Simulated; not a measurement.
**A series of single points on AlCu**

System: AlCu (P4mm, 2 atoms in the cell).
Method: DFT r2SCAN, scalar-relativistic, plane waves, PAW, no spin polarisation.

The 8 runs differ only in the geometry, by a shift of atoms along one path in a fixed cell. The shift s is measured from run 5: Cu2 moves along the Cartesian direction (−1.00, 0.00, 0.00). The structure derives from a Materials Project entry.

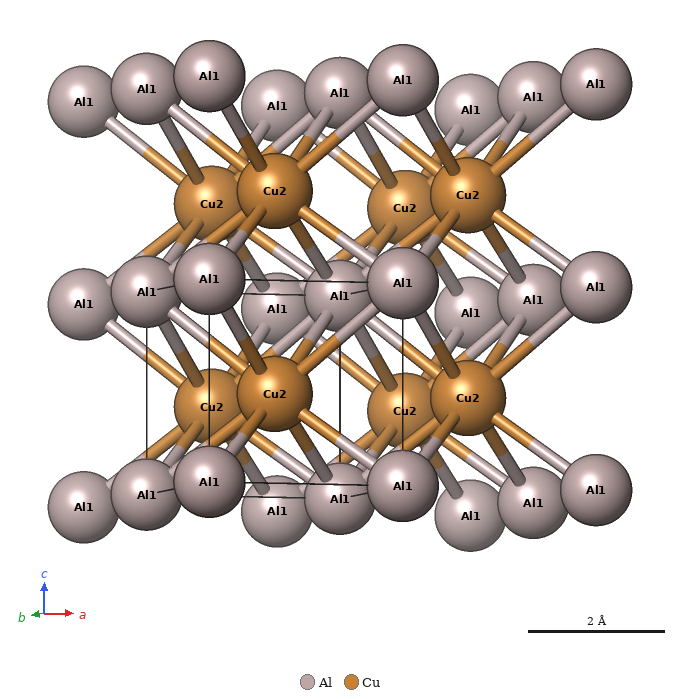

Figure 1. The structure of run 5 (ball-and-stick view of the cell of the calculation, set on other vectors, repeated 2 × 2 × 2, seen at an oblique angle; atoms are numbered from 1 in the order of the input). An atom can appear more than once, as a periodic image.

### Input of run 5
```yaml
crystal:
  lattice:
    - [2.997509, 0.0, 0.0]
    - [0.0, 2.997509, 0.0]
    - [0.0, 0.0, 2.997509]
  atoms:
    - { symbol: Al, position: [0.0, 0.0, 0.0] }
    - { symbol: Cu, position: [0.4749792244, 0.5, 0.5] }
basis:
  ecutwfc: 500
kpoints:
  mp_grid: { grid: [16, 16, 16] }
hamiltonian:
  xc: r2scan
scf:
  occupations: { method: gaussian, width: 0.15 }
output:
  forces: true
  stress: true
  eigenvalues: true
```

Command:
```bash
dft run input.yaml --threads 1 --pin off --max-ram 2560MiB --backend cpu --events-out ev --progress --plain --runs-dir out
```

Lattice vectors (Å) and fractional positions of run 5:
```
   2.997509    0.000000    0.000000
   0.000000    2.997509    0.000000
   0.000000    0.000000    2.997509
Al  0.000000  0.000000  0.000000
Cu  0.474979  0.500000  0.500000
```

Run 3 differs from it as follows:
```diff
-    - { symbol: Cu, position: [0.4749792244, 0.5, 0.5] }
+    - { symbol: Cu, position: [0.4916597415, 0.5, 0.5] }
```

### Results, with one run withheld

```csv
run,shift s of Cu2 (Å),"free energy per atom, from the lowest run given (meV)",pressure (GPa),force along the path (eV/Å)
1,−0.2750,37.40,−3.08,0.797
2,−0.1750,7.48,−4.44,0.399
3,−0.0500,?,?,?
4,−0.0250,0.00,−4.79,−0.199
5,0.0000,3.12,−4.64,−0.299
6,0.0500,13.09,−4.19,−0.499
7,0.0750,19.95,−3.87,−0.598
8,0.1000,28.05,−3.50,−0.698
```

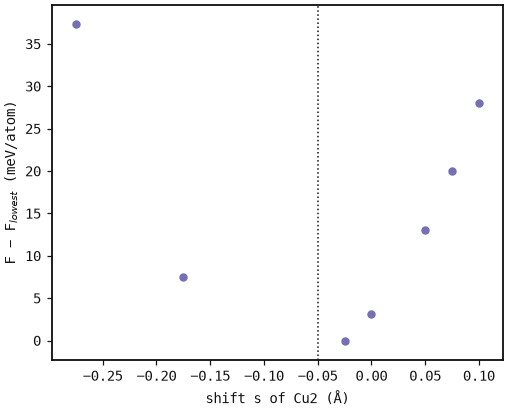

Figure 2. Free energy per atom of the runs given; the dotted line marks run 3.

Estimate the energy of run 3 from the others.

A cubic polynomial in the coordinate, fitted to the 7 runs given, misses them by under 0.01 meV per atom. With x = s + 0.0357, it reads F = −0.9516 + 78.4 x + 997.28 x² − 0.31248 x³ (meV per atom). At run 3 it gives −1.87 meV per atom, and the run itself gives −1.87. The slope of the fit gives a force −dF/ds of −0.100 eV/Å along the path (summed over the atoms that move), and the printed forces give −0.100 eV/Å. The fit has its minimum at s = −0.0750 Å.

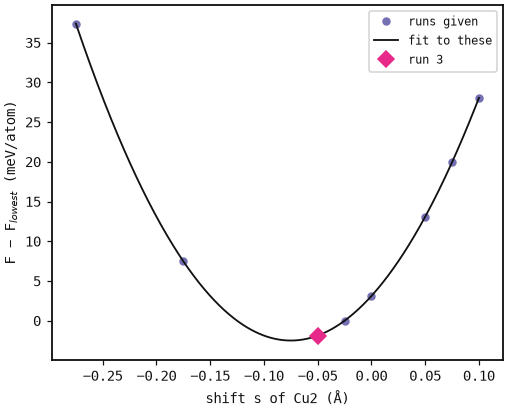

Figure 3. The fit and the withheld run.

### Output, shortened to warnings, some set-up lines, iterations and results (run 3)
```
Basis set: ecut = 500 eV, 691 PW (Γ), exchange–correlation on 96×96×96 points (64 copies of the dense FFT grid, shifted against one another)
Symmetry: 8 space group operations
k-points: 405 of 4096 (time reversal used)
Initial density: superposition of atomic densities (neutral atoms: chi_scale 0, normalization atom), corrected by the library's trained network
[...]
SCF iter   1: F=—  HF=-7171.983692 eV  |F-HF|=—  |Δ(HF+E_count)|=         —  Δρ=2.67e-2  dr2=1.34e-1  dr2_τ=5.91e-3  ethr=1.77e-3  ⟨swp⟩=4.1  Hψ=27146  notcnv=0
SCF iter   2: F=—  HF=-7171.988570 eV  |F-HF|=—  |Δ(HF+E_count)|=   4.88e-3  Δρ=1.66e-2  dr2=3.49e-2  dr2_τ=7.66e-4  ethr=6.10e-4  ⟨swp⟩=2.0  Hψ=13333  notcnv=0  defer=19
SCF iter   3: F=—  HF=-7171.972145 eV  |F-HF|=—  |Δ(HF+E_count)|=   1.64e-2  Δρ=2.46e-3  dr2=2.25e-3  dr2_τ=1.23e-5  ethr=1.59e-4  ⟨swp⟩=2.2  Hψ=10482  notcnv=0  defer=19
SCF iter   4: F=—  HF=-7171.971253 eV  |F-HF|=—  |Δ(HF+E_count)|=   8.92e-4  Δρ=1.08e-3  dr2=2.16e-4  dr2_τ=1.29e-6  ethr=1.02e-5  ⟨swp⟩=2.1  Hψ=9511  notcnv=0  defer=19
SCF iter   5: F=—  HF=-7171.971283 eV  |F-HF|=—  |Δ(HF+E_count)|=   3.04e-5  Δρ=1.64e-4  dr2=8.07e-6  dr2_τ=1.71e-7  ethr=9.84e-7  ⟨swp⟩=2.1  Hψ=8536  notcnv=0  defer=19
SCF iter   6: F=—  HF=-7171.971278 eV  |F-HF|=—  |Δ(HF+E_count)|=   5.47e-6  Δρ=8.19e-5  dr2=2.03e-6  dr2_τ=1.71e-8  ethr=3.67e-8  ⟨swp⟩=2.1  Hψ=8807  notcnv=0  defer=19
SCF iter   7: F=—  HF=-7171.971278 eV  |F-HF|=—  |Δ(HF+E_count)|=   2.05e-7  Δρ=2.35e-5  dr2=1.22e-7  dr2_τ=5.12e-10  ethr=9.24e-9  ⟨swp⟩=1.5  Hψ=6712  notcnv=0  defer=19
SCF iter   8: F=-7171.971278 eV  HF=-7171.971278 eV  |F-HF|=1.31e-9  |Δ(HF+E_count)|=   1.63e-8  Δρ=2.79e-6  dr2=1.70e-9  dr2_τ=2.83e-11  ethr=4.55e-10  ⟨swp⟩=4.2  Hψ=19134  …
SCF 1 converged in 8 iterations: F = -7171.971278 eV  dr2 = 1.70e-9
SCF converged after 8 iterations
Free energy (F): -7171.971278 eV
Harris-Foulkes:  -7171.971278 eV  (|F-HF|=1.31e-9)
Internal energy: -7171.964986 eV  (E = F + TS)
E sigma→0 (E₀):  -7171.968132 eV
Entropy (-TS):   -0.006291 eV (-3.146 meV/atom)
Fermi energy:    13.064064 eV
--- Per-component energies (eV) ---
  E_band       = -458.545911
  E_kinetic    = 323.325093
  E_local      = -5224.193042  (includes V_loc(G=0)·N_el)
  E_nonlocal   = 401.497950
  E_hartree    = 2338.932240
  E_xc         = -121.247887
  E_vxc        = -157.478163  (∫ρ·V_xc dr)
  E_paw        = -2148.819687  (= ΣΔE_a)
  E_vpaw       = -490.193485  (= ΣTr[D̂ρ^β])
  E_aug_tail   = 0.000151  (compensation charges beyond the density's cutoff)
  E_vtau       = 10.634648  (kinetic-family band-sum trace: ∫τ·v_τ [+ j·A + Jᵃ·Aᵃ] dr)
  E_ewald      = -2741.098587
  E_core_change = -0.361216  (= ΣΔE_core)
  E_smearing   = -0.006291  (= −TS)
  E_closure    = 0.000000  (closes the sum)
  Σ components = -7171.971278   (vs F -7171.971278, Δ=0.00e0)
--- Forces (eV/Å), atoms counted from 1 ---
  atom   1  Al    -0.09972320    -0.00000000     0.00000000
  atom   2  Cu     0.09975653     0.00000000     0.00000000
  max |Σ_I F_I| component: 3.33e-5 eV/Å
--- Stress (GPa, compression-positive) ---
       -4.888931      -0.000000       0.000000
       -0.000000      -4.868223       0.000000
        0.000000       0.000000      -4.868223
  P = ⅓ Tr σ = -4.8751 GPa (-48.751 kbar)
```

Run times: 8 timed runs behind this (r2SCAN single point; inputs of 2 atoms) took 22 to 24 s of wall time each (median 23 s), on one thread of Intel Xeon at 2.7 GHz. The hosts were shared, and the program was a development build.
